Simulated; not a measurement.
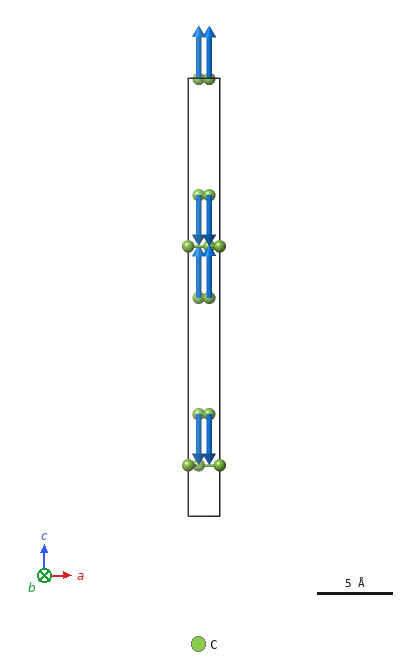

This is a relaxation of solid C (set up in P6_3mc). The starting structure is drawn; blue arrows show the displacements (the part carried along by the change of the cell is left out), magnified 30 times.

The picture is a ball-and-stick view of the cell of the calculation, seen along the b axis.

Theory: DFT LDA, scalar-relativistic, plane waves, PAW.

Input
```yaml
crystal:
  lattice:
    - [2.4562499605, 0.0, 0.0]
    - [-1.2281249803, 2.1271748638, 0.0]
    - [0.0, 0.0, 29.4918787]
  atoms:
    - { symbol: C, position: [0.66666667, 0.33333333, 0.9983718] }
    - { symbol: C, position: [0.66666667, 0.33333333, 0.49837191] }
    - { symbol: C, position: [0.66666667, 0.33333333, 0.73278795] }
    - { symbol: C, position: [0.66666667, 0.33333333, 0.23279033] }
    - { symbol: C, position: [0.0, 0.0, 0.61583799] }
    - { symbol: C, position: [0.33333333, 0.66666667, 0.23278795] }
    - { symbol: C, position: [0.0, 0.0, 0.11583799] }
    - { symbol: C, position: [0.66666667, 0.33333333, 0.61584001] }
    - { symbol: C, position: [0.33333333, 0.66666667, 0.73279033] }
    - { symbol: C, position: [0.33333333, 0.66666667, 0.11584001] }
    - { symbol: C, position: [0.33333333, 0.66666667, 0.4983718] }
    - { symbol: C, position: [0.33333333, 0.66666667, 0.99837191] }
basis:
  ecutwfc: 420
kpoints:
  mp_grid: { grid: [18, 18, 2] }
hamiltonian:
  xc: lda
scf:
  occupations: { method: gaussian, width: 0.1 }
output:
  forces: true
  stress: true
  eigenvalues: true
relax:
  adjacent_minimum: "off"
  f_tol: 0.005
  max_steps: 80
  cell: { stress_tol: 0.05 }
```

Launched with:
```bash
dft run input.yaml --threads 4 --pin off --max-ram 12288MiB --backend cpu --events-out ev --progress --plain --runs-dir out
```

**What did the optimiser do to the structure, and how much energy did it gain?**

The largest moves relative to the cell, 0.12 Å, are those of C1, C2, C11 and C12. C12 goes along +c. The volume changes by −1.5 %, with a = b 2.456 → 2.445 Å (−0.5 %), c 29.492 → 29.325 Å (−0.6 %). Some distances before and after: C1–C12 1.418 → 1.412 Å. Within 0.06 Å the space group is P6_3/mmc at the start and P6_3/mmc at the end; at a tighter tolerance it can be lower. After 8 accepted moves (10 points after the start) the energy has fallen by 2.2 meV per atom. Largest force component: 0.021 eV/Å at the start, 0.00016 eV/Å at the end. Pressure: −2.79 GPa at the start and 0.01 GPa at the end. The SCF was repeated twice at an unchanged geometry on a basis and grid sized afresh for the cell, which shifted the energy by 0.5 meV per atom at most. Cost: 70 s on 4 threads of Oxide Virtual Turin-like Processor (Zen 5), with other jobs on the host, peak memory 0.7 GiB.

Limits of the set-up: without a dispersion correction the spacing of layers or molecules that only dispersion holds together is unreliable.
